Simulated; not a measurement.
## Two runs on MnS

System: MnS (Fm-3m, 2 atoms in the cell).
Method of run A: DFT r2SCAN, scalar-relativistic, plane waves, PAW, spin-polarised.

The structure derives from an entry of the Crystallography Open Database. Text and figures count atoms from 1; the logs count them from 0 in places.

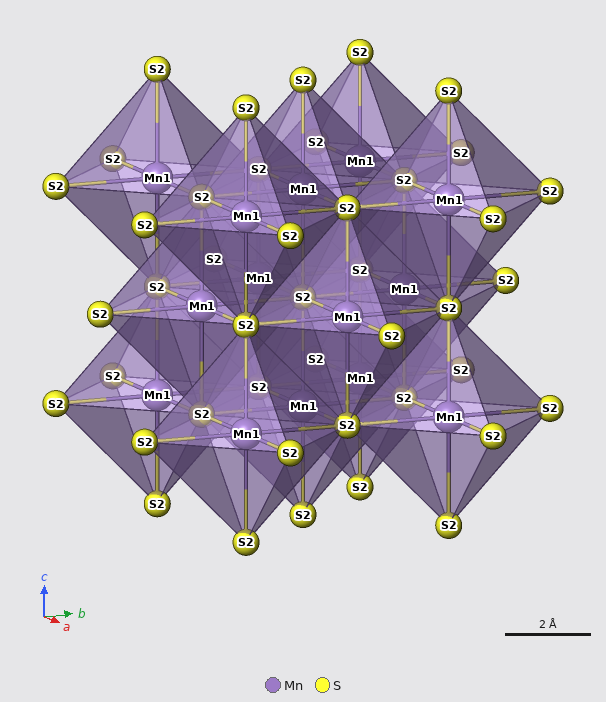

**Figure 1.** The input geometry (polyhedral view of the cell 4 times as large as that of the calculation, set on its symmetry axes, seen slightly off an axis; polyhedra are completed across the faces of the cell; atoms are numbered from 1 in the order of the input).

### Input file, run A
```yaml
crystal:
  lattice:
    - [0.0, 2.6100487641, 2.6100487641]
    - [2.6100487641, 0.0, 2.6100487641]
    - [2.6100487641, 2.6100487641, 0.0]
  atoms:
    - { symbol: Mn, position: [0.0, 0.0, 0.0], spin: 4.91 }
    - { symbol: S, position: [0.5, 0.5, 0.5] }
basis:
  ecutwfc: 500
  ecutrho_ratio: 4
kpoints:
  mp_grid: { grid: [12, 12, 12] }
hamiltonian:
  xc: r2scan
scf:
  occupations: { method: gaussian, width: 0.05 }
output:
  forces: true
  stress: true
  eigenvalues: true
  populations: true
magnetization:
  spin_polarized: true
```

Command:
```bash
dft run input.yaml --threads 4 --pin off --max-ram 10240MiB --backend cpu --events-out ev --progress --plain --runs-dir out
```

Hardware: 4 threads of Arm Neoverse V1, 24 GiB of memory available, shared host.

### Output, shortened to warnings, some set-up lines, iterations and results (run A)
```
Basis set: ecut = 500 eV, 893 PW (Γ), exchange–correlation on 108×108×108 points (64 copies of the dense FFT grid, shifted against one another)
Symmetry: 48 space group operations
k-points: 72 of 1728
Initial density: superposition of atomic densities (chi_scale 0.1, normalization cell, long waves kept (reshape's long-wave potential 0.00 eV rms))
[...]
SCF iter   1: F=—  HF=-4811.724144 eV  |F-HF|=—  |Δ(HF+E_count)|=         —  Δρ=5.43e-2 (↑5.43e-2 ↓2.61e-2)  dr2=1.62e0  dr2_τ=4.97e-3  dr2_m=8.64e-2  M=4.976 μB ∫|m|=4.976 …
SCF iter   2: F=—  HF=-4811.715453 eV  |F-HF|=—  |Δ(HF+E_count)|=   8.69e-3  Δρ=2.60e-2 (↑1.95e-2 ↓2.60e-2)  dr2=6.00e-1  dr2_τ=1.22e-2  dr2_m=4.83e-3  M=4.990 μB ∫|m|=4.990 …
SCF iter   3: F=—  HF=-4811.831123 eV  |F-HF|=—  |Δ(HF+E_count)|=   1.16e-1  Δρ=9.20e-3 (↑7.69e-3 ↓9.20e-3)  dr2=8.62e-2  dr2_τ=1.06e-3  dr2_m=1.76e-3  M=4.991 μB ∫|m|=4.991 …
SCF iter   4: F=—  HF=-4811.827492 eV  |F-HF|=—  |Δ(HF+E_count)|=         —  Δρ=5.00e-3 (↑4.91e-3 ↓5.00e-3)  dr2=2.44e-2  dr2_τ=4.60e-4  dr2_m=1.39e-4  M=4.978 μB ∫|m|=4.978 …
SCF iter   5: F=—  HF=-4811.834044 eV  |F-HF|=—  |Δ(HF+E_count)|=   6.55e-3  Δρ=3.89e-3 (↑3.79e-3 ↓3.89e-3)  dr2=1.68e-2  dr2_τ=2.05e-4  dr2_m=3.96e-5  M=4.982 μB ∫|m|=4.982 …
[... 8 lines ...]
SCF iter  14: F=—  HF=-4811.853097 eV  |F-HF|=—  |Δ(HF+E_count)|=   4.53e-7  Δρ=7.79e-6 (↑6.49e-6 ↓7.79e-6)  dr2=2.08e-8  dr2_τ=1.50e-9  dr2_m=9.09e-9  M=4.990 μB ∫|m|=4.990 …
SCF iter  15: F=—  HF=-4811.853097 eV  |F-HF|=—  |Δ(HF+E_count)|=   7.82e-9  Δρ=3.21e-6 (↑3.21e-6 ↓2.28e-6)  dr2=3.76e-9  dr2_τ=1.02e-10  dr2_m=2.75e-10  M=4.990 μB …
SCF iter  16: F=—  HF=-4811.853097 eV  |F-HF|=—  |Δ(HF+E_count)|=   1.23e-7  Δρ=2.44e-6 (↑2.44e-6 ↓1.80e-6)  dr2=2.43e-9  dr2_τ=5.41e-11  dr2_m=2.85e-10  M=4.990 μB …
SCF iter  17: F=-4811.853097 eV  HF=-4811.853097 eV  |F-HF|=4.30e-10  |Δ(HF+E_count)|=   9.73e-8  Δρ=1.14e-6 (↑1.14e-6 ↓6.75e-7)  dr2=7.15e-10  dr2_τ=8.60e-12  dr2_m=3.35e-11 …
SCF 1 converged in 17 iterations: F = -4811.853097 eV  dr2 = 7.15e-10
this state was not tested for a lower state beside it, because the mixer in use, unlike msr1, does not test its closes by its own steps (another_mixer; see scf.mixing.algorithm and scf.lower_state_search)
SCF converged after 17 iterations
Magnetization: 4.9897 μB (12.9948 up, 8.0052 down)
Absolute magnetization: 4.9897 μB (∫|ρ↑−ρ↓|, with the PAW one-centre terms)
Spin contamination: 0.0115 ħ² per cell (⟨S²⟩ above its minimum at these occupations)
Per-site moments (μB) at R_I (Å): [(4.460004931328817, 1.0766451151912502), (0.18466138844211696, 1.0766451151912502)]
Free energy (F): -4811.853097 eV
Harris-Foulkes:  -4811.853097 eV  (|F-HF|=4.30e-10)
Internal energy: -4811.852884 eV  (E = F + TS)
E sigma→0 (E₀):  -4811.852990 eV
Entropy (-TS):   -0.000213 eV (-0.106 meV/atom)
Fermi energy:    10.224437 eV
--- Per-component energies (eV) ---
  E_band       = -321.156037
  E_kinetic    = 405.845458
  E_local      = -2464.758079  (includes V_loc(G=0)·N_el)
  E_nonlocal   = 284.373168
  E_hartree    = 1011.769869
  E_xc         = -198.918077
  E_vxc        = -251.775473  (∫ρ·V_xc dr)
  E_paw        = -1928.750880  (= ΣΔE_a)
  E_vpaw       = -333.432964  (= ΣTr[D̂ρ^β])
  E_aug_tail   = -0.000003  (compensation charges beyond the density's cutoff)
  E_vtau       = 15.053609  (kinetic-family band-sum trace: ∫τ·v_τ [+ j·A + Jᵃ·Aᵃ] dr)
  E_ewald      = -1921.021530
  E_core_change = -0.392810  (= ΣΔE_core)
  E_smearing   = -0.000213  (= −TS)
  E_closure    = -0.000000  (closes the sum)
  Σ components = -4811.853097   (vs F -4811.853097, Δ=0.00e0)
--- Forces (eV/Å), atoms counted from 1 ---
  atom   1  Mn    -0.00000000     0.00000000     0.00000000
  atom   2  S      0.00000000    -0.00000000     0.00000000
  max |Σ_I F_I| component: 3.55e-30 eV/Å
--- Stress (GPa, compression-positive) ---
        0.080004       0.000000      -0.000000
       -0.000000       0.080004       0.000000
        0.000000       0.000000       0.080004
  P = ⅓ Tr σ = 0.0800 GPa (0.800 kbar)
--- Löwdin populations: 2 sites ---
  site symbol       q [e]    m [muB]
     0     Mn     13.8579     4.6910
     1      S      7.0099     0.2590
  spilling = 0.006298 (of n_electrons = 21.000000)
```

The input of run B differs as follows (lines with − go, lines with + come):
```diff
-    - { symbol: Mn, position: [0.0, 0.0, 0.0], spin: 4.91 }
+    - { symbol: Mn, position: [0.0, 0.0, 0.0] }
-  populations: true
-magnetization:
-  spin_polarized: true
```

Predict how the results change.

With the same functional and potentials, run B lies 1759.9 meV per atom higher. The pressure goes from 0.08 to −21.80 GPa. The SCF takes 9 iterations against 17. The two runs start from different initial densities, which also moves the count.

### Output, shortened to warnings, some set-up lines, iterations and results (run B)
```
Basis set: ecut = 500 eV, 893 PW (Γ), exchange–correlation on 108×108×108 points (64 copies of the dense FFT grid, shifted against one another)
Symmetry: 48 space group operations
k-points: 72 of 1728
Initial density: superposition of atomic densities (neutral atoms: chi_scale 0, normalization atom), corrected by the library's trained network
[...]
SCF iter   1: F=—  HF=-4808.153487 eV  |F-HF|=—  |Δ(HF+E_count)|=         —  Δρ=2.47e-2  dr2=3.48e-2  dr2_τ=4.84e-2  ethr=1.77e-3  ⟨swp⟩=4.9  Hψ=5435  notcnv=0
SCF iter   2: F=—  HF=-4808.268565 eV  |F-HF|=—  |Δ(HF+E_count)|=   1.15e-1  Δρ=2.30e-2  dr2=3.38e-2  dr2_τ=1.08e-3  ethr=1.66e-4  ⟨swp⟩=3.0  Hψ=2729  notcnv=0
SCF iter   3: F=—  HF=-4808.309282 eV  |F-HF|=—  |Δ(HF+E_count)|=   4.07e-2  Δρ=1.56e-2  dr2=2.26e-2  dr2_τ=6.42e-4  ethr=1.61e-4  ⟨swp⟩=2.8  Hψ=1963  notcnv=0
SCF iter   4: F=—  HF=-4808.333745 eV  |F-HF|=—  |Δ(HF+E_count)|=   2.45e-2  Δρ=5.23e-3  dr2=8.82e-3  dr2_τ=6.24e-4  ethr=1.08e-4  ⟨swp⟩=3.0  Hψ=2128  notcnv=0
SCF iter   5: F=—  HF=-4808.333062 eV  |F-HF|=—  |Δ(HF+E_count)|=   6.82e-4  Δρ=1.06e-3  dr2=1.25e-4  dr2_τ=1.00e-5  ethr=4.20e-5  ⟨swp⟩=2.1  Hψ=1657  notcnv=0
SCF iter   6: F=—  HF=-4808.333074 eV  |F-HF|=—  |Δ(HF+E_count)|=   1.23e-5  Δρ=1.16e-3  dr2=1.57e-4  dr2_τ=6.55e-6  ethr=5.94e-7  ⟨swp⟩=2.0  Hψ=1912  notcnv=0
SCF iter   7: F=—  HF=-4808.333199 eV  |F-HF|=—  |Δ(HF+E_count)|=   1.24e-4  Δρ=1.60e-4  dr2=3.68e-6  dr2_τ=2.39e-7  ethr=5.94e-7  ⟨swp⟩=2.3  Hψ=1757  notcnv=0
SCF iter   8: F=—  HF=-4808.333202 eV  |F-HF|=—  |Δ(HF+E_count)|=   3.63e-6  Δρ=1.39e-5  dr2=6.59e-8  dr2_τ=5.95e-9  ethr=4.76e-10  ⟨swp⟩=3.6  Hψ=5258  notcnv=0
SCF iter   9: F=-4808.333202 eV  HF=-4808.333202 eV  |F-HF|=3.60e-10  |Δ(HF+E_count)|=   2.01e-8  Δρ=4.17e-6  dr2=3.60e-9  dr2_τ=1.63e-10  ethr=3.14e-10  ⟨swp⟩=1.5  Hψ=3275  …
SCF 1 converged in 9 iterations: F = -4808.333202 eV  dr2 = 3.60e-9
SCF converged after 9 iterations
Free energy (F): -4808.333202 eV
Harris-Foulkes:  -4808.333202 eV  (|F-HF|=3.60e-10)
Internal energy: -4808.312817 eV  (E = F + TS)
E sigma→0 (E₀):  -4808.323010 eV
Entropy (-TS):   -0.020385 eV (-10.193 meV/atom)
Fermi energy:    9.388522 eV
--- Per-component energies (eV) ---
  E_band       = -314.613239
  E_kinetic    = 407.712820
  E_local      = -2463.148094  (includes V_loc(G=0)·N_el)
  E_nonlocal   = 277.330642
  E_hartree    = 1012.368159
  E_xc         = -197.503118
  E_vxc        = -249.582143  (∫ρ·V_xc dr)
  E_paw        = -1923.658883  (= ΣΔE_a)
  E_vpaw       = -326.364771  (= ΣTr[D̂ρ^β])
  E_aug_tail   = -0.000003  (compensation charges beyond the density's cutoff)
  E_vtau       = 14.699649  (kinetic-family band-sum trace: ∫τ·v_τ [+ j·A + Jᵃ·Aᵃ] dr)
  E_ewald      = -1921.021530
  E_core_change = -0.392810  (= ΣΔE_core)
  E_smearing   = -0.020385  (= −TS)
  E_closure    = 0.000000  (closes the sum)
  Σ components = -4808.333202   (vs F -4808.333202, Δ=0.00e0)
--- Forces (eV/Å), atoms counted from 1 ---
  atom   1  Mn    -0.00000000     0.00000000     0.00000000
  atom   2  S      0.00000000     0.00000000     0.00000000
  max |Σ_I F_I| component: 2.50e-30 eV/Å
--- Stress (GPa, compression-positive) ---
      -21.797297      -0.000000       0.000000
        0.000000     -21.797297      -0.000000
       -0.000000      -0.000000     -21.797297
  P = ⅓ Tr σ = -21.7973 GPa (-217.973 kbar)
```

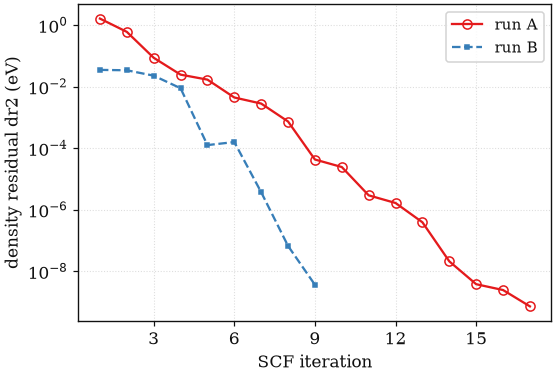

**Figure 2.** Convergence of the two runs: density residual dr2 against the SCF iteration. Run A takes 17 iterations in all, and run B takes 9.

### The two runs side by side

```csv
quantity,run A,run B
outcome,converged,converged
free energy per atom (eV),−2405.9265,−2404.1666
"energy per atom, smearing taken to zero (eV)",−2405.9265,−2404.1615
gap on the mesh (eV),0.00,0.00
net moment of the cell (μB),4.99,–
absolute moment of the cell (μB),4.99,–
pressure (GPa),0.08,−21.80
largest force (eV/Å),0.000,0.000
SCF iterations,17,9
irreducible k-points,72,72
plane waves at Γ,893,893
wall time (shared host),5.8 s,1.9 s
```

For run A: Warnings: no lower state was ruled out. For run B: The run has no spin polarisation, so a magnetic state may lie lower. The cell is under a tension of 22 GPa at this level, so it is not at its volume of zero pressure.
